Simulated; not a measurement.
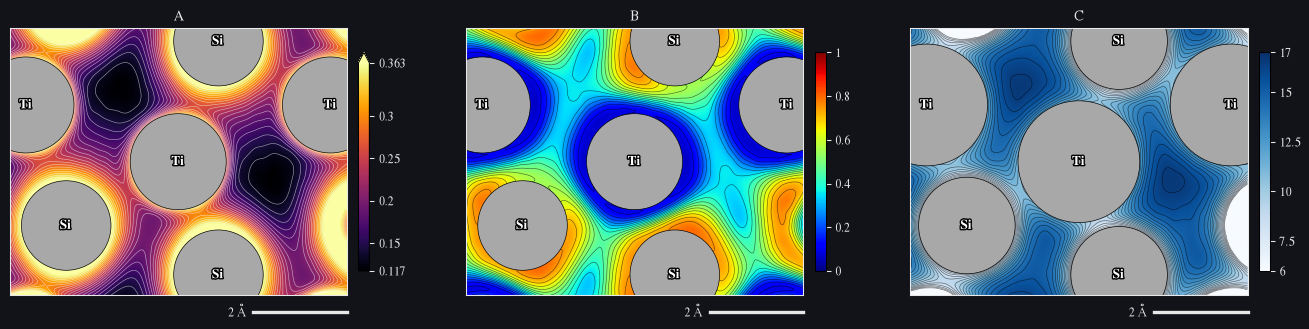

TiSi: 3 fields on the (010) plane of the conventional cell, with unlabelled colour scales. Grey discs cover the atomic cores.

Space group Pnma; a cell that goes back to a database of computed crystals (as listed there, or changed since), not necessarily the ambient phase; started from the database_62 prototype, which need not be the ambient phase; computed without spin polarisation.

These are results of DFT r2SCAN, scalar-relativistic, plane waves, PAW, not measurements.

Question: Which field does each panel show? The fields are: electron localisation function, electrostatic potential energy of an electron and valence pseudo-density.

Answer: Panel A: valence pseudo-density. Panel B: electron localisation function. Panel C: electrostatic potential energy of an electron (low next to the atoms, rising into the space between them). From the grid: Ti–Si (2.56 Å): ρ at the midpoint is about 0.31 e/Å³; the ELF peaks at about 0.75 in the valence shell of Si, 0.9 Å from its nucleus, and is about 0.35 at the midpoint. Ti–Si (2.71 Å): ρ is about 0.27 e/Å³ halfway; the ELF peaks at about 0.65 in the valence shell of Si, 1.0 Å from its nucleus, and is about 0.35 at the midpoint.

A run of the r2SCAN cell relaxation behind this (8 atoms in its input) needed 3.8 min on one thread of Intel Xeon Platinum 8488C (Sapphire Rapids), with a peak memory of 1 GiB. Launch command: `dft run input.yaml --threads 1 --pin off --max-ram 3072MiB --backend cpu --events-out ev --progress --plain --runs-dir out`. The host was shared, and the program was a development build.
